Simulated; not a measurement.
A series of calculations on GaP

## 1. Scan

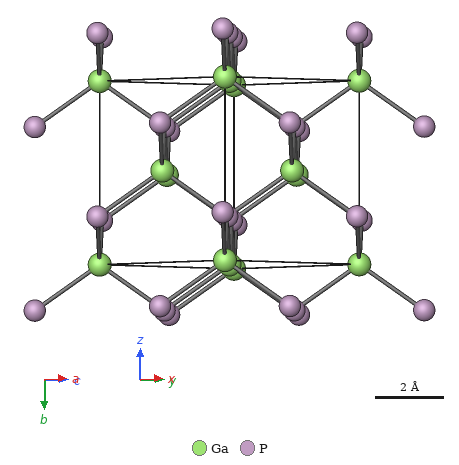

A crystal of GaP (F-43m): Ga1 (one in each cell of 2 atoms) is moved over the plane of the Cartesian directions [1 1 0] and z, all else fixed. The picture shows the reference cell. Style: ball-and-stick. Shown: the conventional cell (4 times the calculation's cell), nearly along the normal of the scanned plane. Lengths and directions refer to the drawn axes.

Theory: DFT PBE, scalar-relativistic, plane waves, PAW. (plane-wave cutoff 420 eV; k-point mesh 8 × 8 × 8; occupations gaussian; smearing width 0.05 eV; no spin polarisation). Energies (free energies at the smearing named) are counted from the cell as listed in its source, which wasn't relaxed.

Input file:
```yaml
crystal:
  lattice:
    - [0.0, 2.72525, 2.72525]
    - [2.72525, 0.0, 2.72525]
    - [2.72525, 2.72525, 0.0]
  atoms:
    - { symbol: Ga, position: [0.0, 0.0, 0.0] }
    - { symbol: P, position: [0.75, 0.75, 0.75] }
basis:
  ecutwfc: 420
kpoints:
  mp_grid: { grid: [8, 8, 8] }
hamiltonian:
  xc: pbe
scf:
  occupations: { method: gaussian, width: 0.05 }
output:
  forces: true
  stress: true
  eigenvalues: true
  write_density: true
  write_potential: true
  elf: true
  volumetric_format: npy
```

Launched with:
```bash
dft run input.yaml --threads 1 --pin off --max-ram 2560MiB --backend cpu --events-out ev --progress --plain --runs-dir out
```

### Predict the energy profile on a grid with rows −0.450, −0.225, 0.000, 0.225, 0.450 and columns −0.450, −0.225, 0.000, 0.225, 0.450 (displacement along [1 1 0] (Å); displacement along z (Å)).

Rows: displacement along [1 1 0] (Å); columns: displacement along z (Å); values in eV/cell.

```
        −0.450  −0.225  0.000  0.225  0.450
−0.450    4.13    2.21   1.07   0.68   0.90
−0.225    1.67    0.71   0.26   0.35   0.92
 0.000    0.94    0.25   0.00   0.25   0.94
 0.225    1.67    0.71   0.26   0.35   0.92
 0.450    4.13    2.21   1.07   0.68   0.90
```

In pairs of (displacement along [1 1 0] (Å); displacement along z (Å)): the lowest computed point lies at (0.000, 0.000) (0.00 eV/cell), the highest at (−0.450, −0.450), (0.450, −0.450) (4.13 eV/cell). The band gap on the mesh, 1.64 eV in the reference, closes at 5 of the 13 computed points.

As a map, interpolated between the computed points (dots):

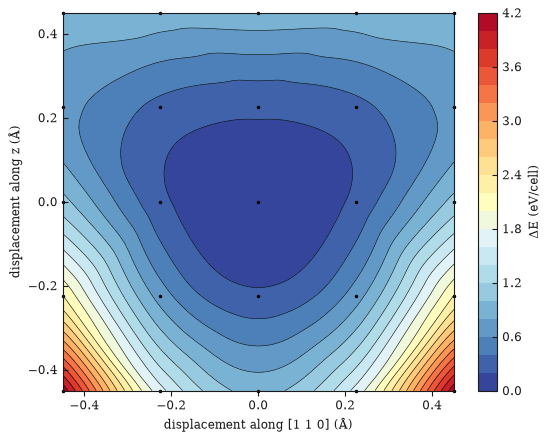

## 2. Scan

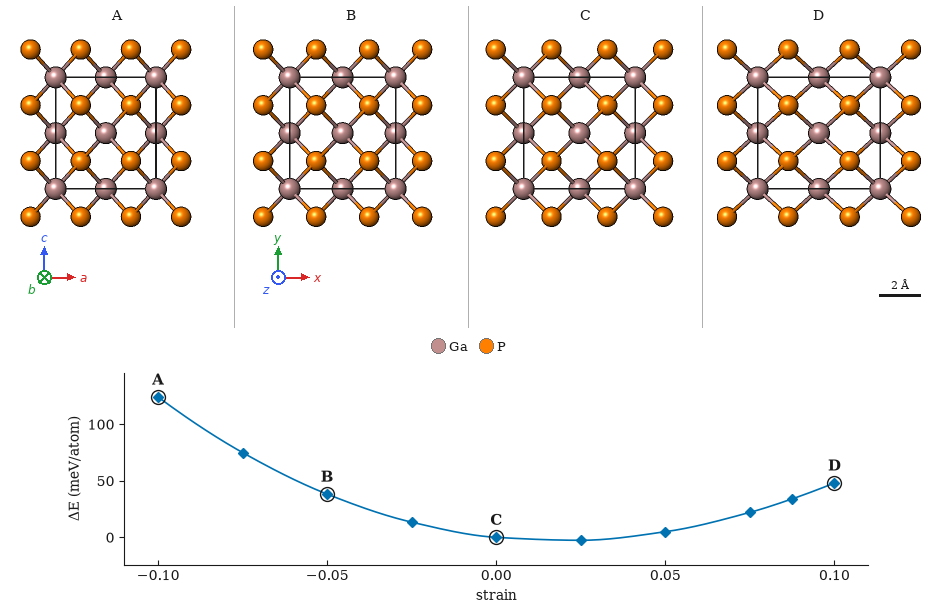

A scan of a crystal of GaP (F-43m): the cell is strained along x alone, with the atoms kept at their fractional coordinates. x, y and z are the Cartesian axes of the input. The lettered frames are marked on the plot. A ball-and-stick model of the conventional cell (4 times the calculation's cell), seen along the b axis. Lengths and directions refer to the drawn axes.

The calculation used DFT PBE, scalar-relativistic, plane waves, PAW. Set-up: plane-wave cutoff 420 eV; k-point mesh 8 × 8 × 8; occupations gaussian; smearing width 0.05 eV; no spin polarisation. Energies (free energies at the smearing named) are counted from the cell as listed in its source, which wasn't relaxed.

**What does the scan show?**

Of the computed points the lowest is at the strain 0.025, −2.6 meV/atom. At the ends of the scan the energy is 124.1 meV/atom (−0.10) and 48.1 meV/atom (0.10). The unrelaxed reference is under a pressure of 2.5 GPa, which tilts the curve. The distortion takes the space group from F-43m to I-4m2. At the strain −0.10 the cell of the drawing goes a 5.450 → 4.905 Å.

## 3. Vibrations

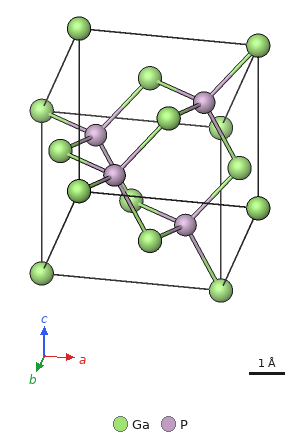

Normal modes of a crystal of GaP relaxed at 4 GPa, space group F-43m (No. 216), at the zone centre. Style: ball-and-stick. Shown: the conventional cell (4 times the calculation's cell), from a free direction. Lengths and directions refer to the drawn axes.

Theory: DFT PBEsol, scalar-relativistic, plane waves, PAW.

Input
```yaml
crystal:
  lattice:
    - [0.0, 2.6807880436, 2.6807880436]
    - [2.6807880436, 0.0, 2.6807880436]
    - [2.6807880436, 2.6807880436, 0.0]
  atoms:
    - { symbol: Ga, position: [0.0, 0.0, 0.0] }
    - { symbol: P, position: [0.75, 0.75, 0.75] }
basis:
  ecutwfc: 420
kpoints:
  mp_grid: { grid: [10, 10, 10] }
hamiltonian:
  xc: pbesol
scf:
  occupations: { method: fixed }
output:
  eigenvalues: true
phonons:
  method: dfpt
  dielectric: true
  rigid_motions: translations
  eigenvectors: true
```

Launched with:
```bash
dft run input.yaml --threads 1 --pin off --max-ram 3072MiB --backend cpu --events-out ev --progress --plain --runs-dir out
```

Frequencies are those without the non-analytic (LO–TO) term.

> Give the spectrum at this point.

The calculation's cell holds 2 atoms, so there are 3 optical modes, in 1 level. The optical modes span T₂. No level is unstable.

| level | symmetry | frequency (cm⁻¹) | activity |
| --- | --- | --- | --- |
| 1 | T₂ | 376 | infrared- and Raman-active |

The modes drawn as arrows (one member of each degenerate set):

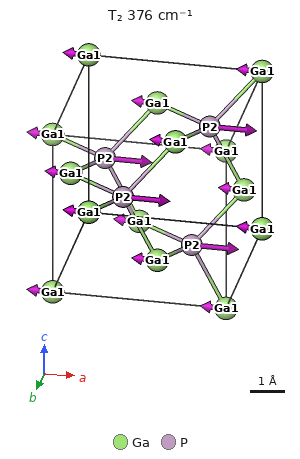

Wall times, where recorded: PBE single point (21 runs, 2 atoms), 2.8 to 8.6 s each on one thread of Intel Xeon at 2.7 GHz; PBEsol phonon run, 2.8 min on one thread of Intel Xeon at 2.5 GHz (Skylake/Cascade Lake). This isn't a like-for-like benchmark. The hosts were shared, and the program was a development build.
